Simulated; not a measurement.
# NaWO$_{3}$: what the fields show

The calculation's input:

```
crystal:
  lattice:
    - [3.7147480614, 0.0, 0.0]
    - [0.0, 3.7147480614, 0.0]
    - [0.0, 0.0, 3.7147480614]
  atoms:
    - { symbol: Na, position: [0.0, 0.0, 0.0] }
    - { symbol: W, position: [0.5, 0.5, 0.5] }
    - { symbol: O, position: [0.5, 0.5, 0.0] }
    - { symbol: O, position: [0.0, 0.5, 0.5] }
    - { symbol: O, position: [0.5, 0.0, 0.5] }
basis:
  ecutwfc: 500
kpoints:
  mp_grid: { grid: [10, 10, 10] }
hamiltonian:
  xc: r2scan
scf:
  occupations: { method: gaussian, width: 0.1 }
output:
  forces: true
  stress: true
  eigenvalues: true
  write_density: true
  write_potential: true
  elf: true
  volumetric_format: npy
```

Command:

```sh
dft run input.yaml --threads 1 --pin off --max-ram 2560MiB --backend cpu --events-out ev --progress --plain --runs-dir out
```

Below, planes, directions and counts refer to the conventional cell (a = 3.71 Å, b = 3.71 Å, c = 3.71 Å, α = 90.00°, β = 90.00°, γ = 90.00°).

Space group Pm-3m; changed on purpose from its base cell (volume × 0.88); computed pressure about 39 GPa in this cell; computed without spin polarisation.

The calculation used DFT r2SCAN, scalar-relativistic, plane waves, PAW.

Core electrons are frozen (PAW), and the valence fields are smoothed inside the atomic spheres.

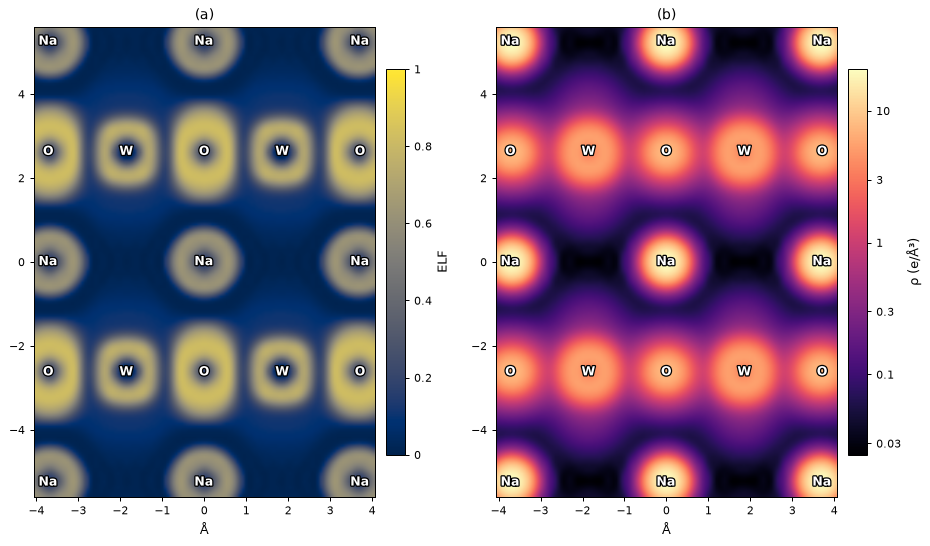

Figure 1. (a) ELF; (b) valence electron density on the (011) plane of the conventional cell.

What does the map show?

Answer. Atoms in the plane: Na, W and O. W–O (1.86 Å): ρ at the midpoint is about 1.2 e/Å³; the ELF peaks at about 0.80 in the valence shell of O, 0.5 Å from its nucleus, and drops to about 0.20 between the two atoms. Na–O (2.63 Å): ρ at the midpoint is about 0.09 e/Å³; the ELF is about 0.10 at the midpoint: no shared electron pair shows on this line. Between the atoms the lowest density in this plane is 0.02 e/Å³. The features right at Na and W lie inside the PAW spheres, where the map follows smoothed inner orbitals and isn't to be read closely.

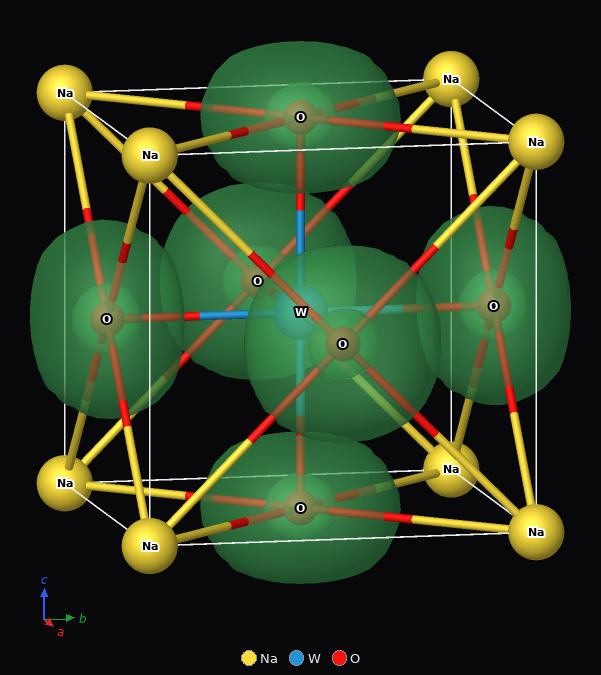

Figure 2. Isosurface of the ELF at 0.65 (green), seen slightly off an axis. Core shells and regions of very low density are left out. Sticks mark near contacts.

Identify the bonds, lone pairs and shells in this picture.

Answer. The ELF exceeds this value in three regions wrapped around O (the valence shell of each), counted in one cell of 5 atoms. Any copies at cell faces, edges or corners count once.

Does the calculation give a band gap?

Answer. It has no gap at the Fermi level in this calculation; for some compounds with open d or f shells that is a failure of the functional, or of the magnetic order tried, and not a property.

The r2SCAN single point behind this (5 atoms in its input) took 13 s of wall time on one thread of Arm Neoverse V1, with a peak memory of 0.46 GiB. The host was shared with other jobs. The program was a development build.
